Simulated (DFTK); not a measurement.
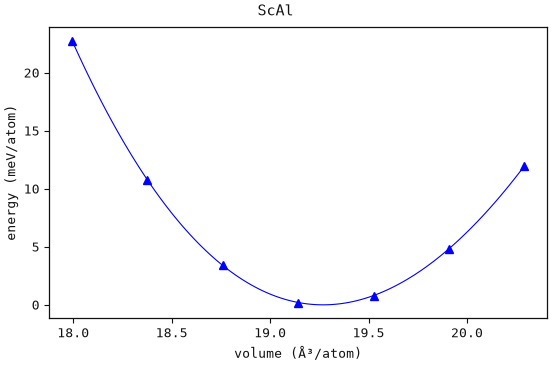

The figure shows the energy against volume for ScAl, space group Pm-3m (No. 221).

The given structure:
```yaml
crystal:
  lattice:
    - [3.37035, 0.00000, 0.00000]
    - [0.00000, 3.37035, 0.00000]
    - [0.00000, 0.00000, 3.37035]
  atoms:
    - { symbol: Sc, position: [0.50000, 0.50000, 0.50000] }
    - { symbol: Al, position: [0.00000, 0.00000, 0.00000] }
```

Computed with DFTK 0.8.2: plane-wave DFT, no spin polarisation; energies at scaled volumes of the given cell, shape and fractions fixed, counted from the fit's minimum, third-order Birch-Murnaghan fit. Level: PBE.

- k mesh: 8×8×8
- occupations: Fermi–Dirac
- smearing width: 0.05 eV
- potentials: dojo.nc.sr.pbe.v0_4_1.standard
- wave cutoff: 1061 eV

From this curve and the settings, what does the calculation give for the pressure at the same points?

The pressure falls from 6.03 GPa at volume 17.99 Å³/atom to −3.61 GPa at 20.29 Å³/atom, and changes sign near 19.27 Å³/atom.

```
volume (Å³/atom)  pressure (GPa)
           17.99            6.03
           18.38            4.00
           18.76            2.16
           19.14            0.49
           19.53           -1.02
           19.91           -2.38
           20.29           -3.61
```

The PBE equation of state behind this (2 atoms in its input) needed 6.9 min on one thread of Intel Xeon Platinum 8488C (Sapphire Rapids). Command: `julia --threads=1 run.jl`. The host was shared, so the time is rough.
